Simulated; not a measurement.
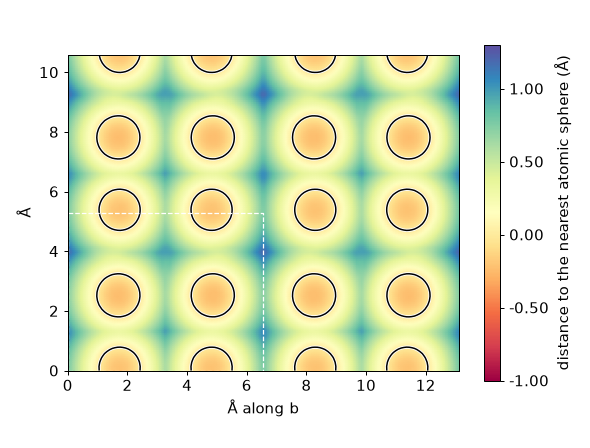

Map of the distance to the nearest atomic sphere in LiZn8O8 (P3m1, No. 156), computed on the section x = 0.000 (parallel to b and c; the dashed line is one cell). The black line marks the spheres' surfaces; positive values are empty space; unlabelled circles belong to atoms above or below the section.

The atoms' radii are covalent radii (Cordero): Zn 1.22 Å, O 0.66 Å. The Li atoms were taken out first, so the holes are those of the remaining framework.

Source of the atomic positions: the end point of a relaxation in a fixed cell with the program, DFT PBE, scalar-relativistic, plane waves, PAW.

```cif
data_structure
_symmetry_space_group_name_H-M 'P3m1'
_symmetry_Int_Tables_number 156
_cell_length_a 6.5588
_cell_length_b 6.5588
_cell_length_c 5.2932
_cell_angle_alpha 90.000
_cell_angle_beta 90.000
_cell_angle_gamma 120.000
_cell_volume 197.20
loop_
_atom_site_label
_atom_site_type_symbol
_atom_site_symmetry_multiplicity
_atom_site_Wyckoff_symbol
_atom_site_fract_x
_atom_site_fract_y
_atom_site_fract_z
_atom_site_occupancy
Zn1 Zn 3 d 0.34505 0.17252 0.47681 1
Zn2 Zn 1 b 0.33333 0.66667 0.54123 1
Zn3 Zn 1 c 0.66667 0.33333 0.98315 1
Zn4 Zn 3 d 0.17665 0.35331 0.01840 1
O1 O 3 d 0.33094 0.16547 0.10410 1
O2 O 1 b 0.33333 0.66667 0.16388 1
O3 O 1 c 0.66667 0.33333 0.60839 1
O4 O 3 d 0.15873 0.31746 0.63066 1
Li1 Li 1 a 0.00000 0.00000 0.76263 1
```

Where is the largest hole in this section, and how large is it?

At 0.000, 0.000, 0.754 (fractional), where the distance reaches 1.23 Å; it is enclosed by 6 Zn + 3 O. It is the largest hole of the crystal.

How much of the crystal lies outside the spheres?

About 64 % of the cell's volume, and 82 % of this section's area.

What can pass through?

The largest sphere that fits anywhere has a diameter of 2.45 Å; the largest that can travel through the crystal, about 1.5 Å.

The PBE relaxation behind this (17 atoms in its input) took 74 s of wall time on 4 threads of Arm Neoverse V1, with a peak memory of 0.77 GiB. Command: `dft run input.yaml --threads 4 --pin off --max-ram 8192MiB --backend cpu --events-out ev --progress --plain --runs-dir out`. The host was shared with other jobs. The program was a development build.
